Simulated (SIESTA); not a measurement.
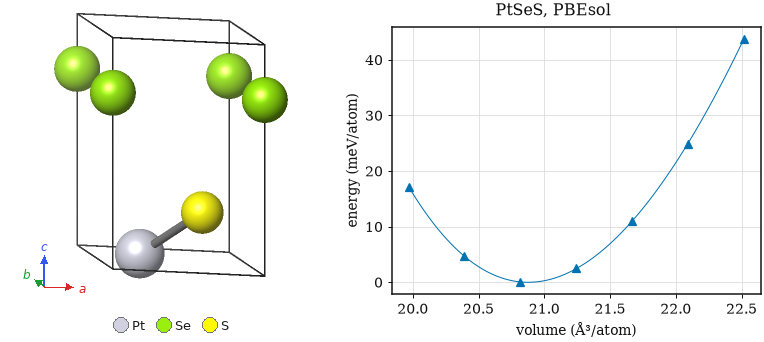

Plotted: energy against volume for PtSeS, space group P3m1 (No. 156). The conventional cell is drawn beside the plot.

Starting cell:
```
CELL_PARAMETERS angstrom
3.68248 0.00000 0.00000
-1.84124 3.18912 0.00000
0.00000 0.00000 5.42638
ATOMIC_POSITIONS crystal
Pt 0.33333 0.66667 0.00807
Se 0.00000 0.00000 0.76167
S 0.66667 0.33333 0.23026
```

Computed with SIESTA 5.4.2: DFT in numerical atomic orbitals with pseudopotentials, no spin polarisation; energies at scaled volumes of the given cell, shape and fractions fixed, counted from the fit's minimum, third-order Birch-Murnaghan fit. Level: PBEsol.

```csv
setting,value
k mesh,8×8×5
occupations,Fermi–Dirac
smearing width,0.05 eV
potentials,"PseudoDojo 0.4 standard, converted to PSML, two zetas on semicore shells"
program settings,"basis DZP, mesh cutoff 800 Ry"
```

This calculation gives: equilibrium volume 20.88 Å³/atom and bulk modulus 127 GPa.

Now the level changes from PBEsol to PBE. What happens?

The equilibrium volume rises from 20.88 to 21.68 Å³/atom (+3.8 %) and the bulk modulus falls from 127 to 111 GPa (−13 %).

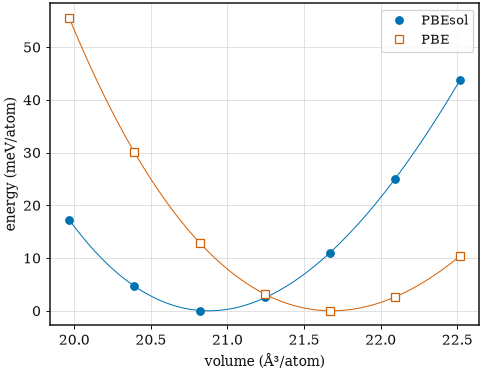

The two results together.

For both, limits of the calculation: mulliken charges of long orbitals; short basis over semicore shells; spin-orbit coupling left out, heavy elements; shape and atomic fractions are frozen while scaling, which makes layered, chain and framework solids too stiff.

V0 and the bulk modulus come from third-order Birch–Murnaghan fits.

Wall times with 3 atoms in the input: PBEsol single point (7 runs), 42 to 47 s each; PBE single point (7 runs), 1.9 to 2.5 min each; PBEsol equation of state, 5.2 min; PBE equation of state, 15 min. They ran on one thread of AMD EPYC 7571 or Intel Xeon 6975P-C (Granite Rapids). Each time covers all that its run computed. The hosts were shared with other jobs, which can slow a run.
